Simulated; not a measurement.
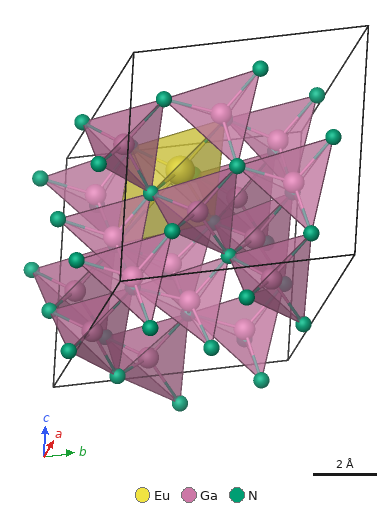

Starting structure of a defect cell of composition EuGa₁₇N₁₈ (cell charge −1). A polyhedral model of the cell of the calculation, seen from a free direction.

These are results of DFT PBE+U, scalar-relativistic, plane waves, PAW, not measurements.

Settings: plane-wave cutoff 420 eV; k-point mesh 2 × 2 × 2; occupations gaussian; smearing width 0.02 eV; mesh shifted by (0.5, 0.5, 0.5); U Eu 6.0 eV; collinear spin; atoms relaxed in a fixed cell; force threshold 0.03 eV/Å; at most 40 steps.

```
CELL_PARAMETERS angstrom
4.82754 2.78718 5.24311
-4.82754 2.78718 5.24311
0.00000 -5.57436 5.24311
ATOMIC_POSITIONS crystal
Eu 0.38846 0.38846 0.72179
Ga 0.38607 0.72611 0.38599
Ga 0.72611 0.05265 0.71940
Ga 0.38607 0.05265 0.05945
Ga 0.72611 0.38607 0.38599
Ga 0.05265 0.72611 0.71940
Ga 0.72141 0.72141 0.05474
Ga 0.05521 0.05521 0.38854
Ga 0.05265 0.38607 0.05945
Ga 0.44688 0.78451 0.78021
Ga 0.44697 0.10489 0.43823
Ga 0.78451 0.44688 0.78021
Ga 0.44688 0.44688 0.11784
Ga 0.77715 0.77715 0.44386
Ga 0.10489 0.10489 0.78030
Ga 0.77715 0.11052 0.11048
Ga 0.10489 0.44697 0.43823
Ga 0.11052 0.77715 0.11048
N 0.53072 0.53072 0.86406
N 0.51354 0.84382 0.51522
N 0.84382 0.18188 0.84688
N 0.51354 0.18188 0.17716
N 0.84382 0.51354 0.51522
N 0.18188 0.84382 0.84688
N 0.84744 0.84744 0.18078
N 0.18287 0.18287 0.51620
N 0.18188 0.51354 0.17716
N 0.21640 0.58998 0.54974
N 0.23566 0.90312 0.23646
N 0.58998 0.21640 0.54974
N 0.21640 0.21640 0.92332
N 0.57117 0.57117 0.24216
N 0.90312 0.90312 0.56899
N 0.57117 0.90883 0.90451
N 0.90312 0.23566 0.23646
N 0.90883 0.57117 0.90451
```

Predict the outcome.

Answer. After 3 geometry steps the energy has fallen by 0.292 eV per cell of the calculation. The largest force component goes from 1.5 to 0.029 eV/Å. The atom that moves furthest is N19 (0.12 Å along [1 1 1]). Largest moves by element: N 0.12 Å, Eu 0.03 Å, Ga 0.02 Å. The cell stays as it was. Some distances before and after: Eu1–N19 2.238 → 2.326 Å, Eu1–N28 2.213 → 2.296 Å, Eu1–N26 3.234 → 3.298 Å, Ga11–N30 1.927 → 1.896 Å. Among the angles between lasting bonds that change: Eu1–N19–Ga10 103.5° → 100.2°, N26–Ga17–N28 111.8° → 114.9°, Eu1–N28–Ga2 103.4° → 100.5°. Cost: 75 s on 8 threads of Arm Neoverse V1 (shared host), peak memory 2 GiB.

The end point in the same view:

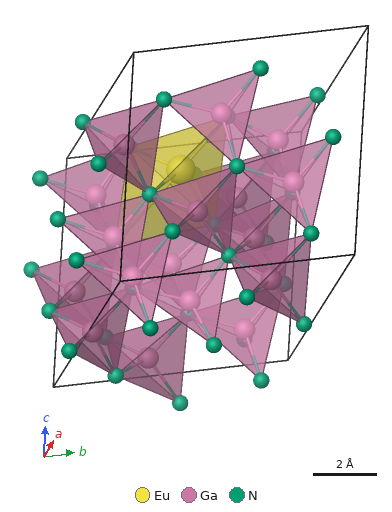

Limits of the set-up: the periodic images lie only 7.7 Å apart, so the values are limited by the cell's size; the cell is charged, on a uniform background, and energies carry no finite-size correction.
